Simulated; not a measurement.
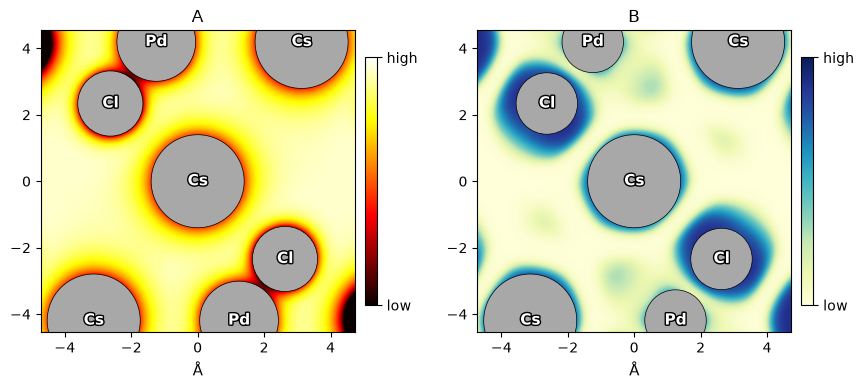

Cs2PdCl4: 2 fields on the (111) plane of the conventional cell, with unlabelled colour scales. Grey discs cover the atomic cores.

Space group P4/mmm.

All numbers below come from an electronic-structure code, DFT, PAW plane waves, r2SCAN.

```
CELL_PARAMETERS angstrom
7.39870 0.00000 0.00000
0.00000 7.39870 0.00000
0.00000 0.00000 4.66841
ATOMIC_POSITIONS crystal
Cs 0.00000 0.50000 0.50000
Cs 0.50000 0.00000 0.50000
Pd 0.00000 0.00000 0.00000
Cl 0.22100 0.22100 0.00000
Cl 0.77900 0.22100 0.00000
Cl 0.77900 0.77900 0.00000
Cl 0.22100 0.77900 0.00000
```

Q: Match the panels to the quantities (electron localisation function and electrostatic potential energy of an electron).

A: Panel A: electrostatic potential energy of an electron (low next to the atoms, rising into the space between them). Panel B: electron localisation function. From the grid: Pd–Cl (2.31 Å): the ELF peaks at about 0.85 in the valence shell of Cl, 0.8 Å from its nucleus, and is about 0.35 at the midpoint. Cs–Cl (3.52 Å): the ELF is about 0.05 at the midpoint: an ionic contact with no shared pair.

The run behind this (7 atoms in its input) took 1.9 min (wall time) on one thread (processor not recorded). The program was a development build.
